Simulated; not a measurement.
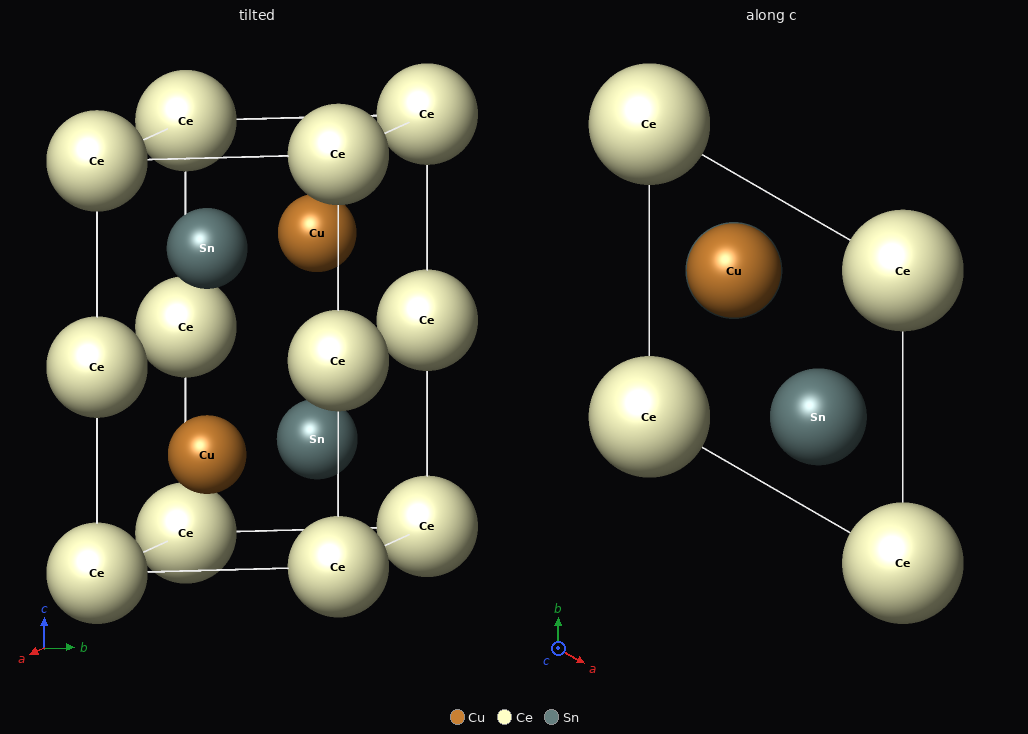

Spheres-only representation of a periodic structure, projected slightly off an axis and along the c axis. The parallelepiped is the conventional unit cell.

> Count the atoms and give the formula.

CeCuSn. The cell holds 2 Ce, 2 Cu, 2 Sn, counting shared atoms by their share.

> What lattice type does the structure have?

Primitive hexagonal.

> What structure family is shown?

ZrBeSi type.

Shown is a structure as deposited in the Crystallography Open Database, scaled to 103.1 % of the listed volume, as it stood before any relaxation. An electronic-structure calculation with the program was run on it.

At this level of theory the cell isn't at rest (stretched, at -6 GPa), so its distances can differ from those at equilibrium, the more so the softer the solid.

Run time: the run behind this (6 atoms in its input) took 1.7 min on one thread (processor not recorded). The program was a development build.
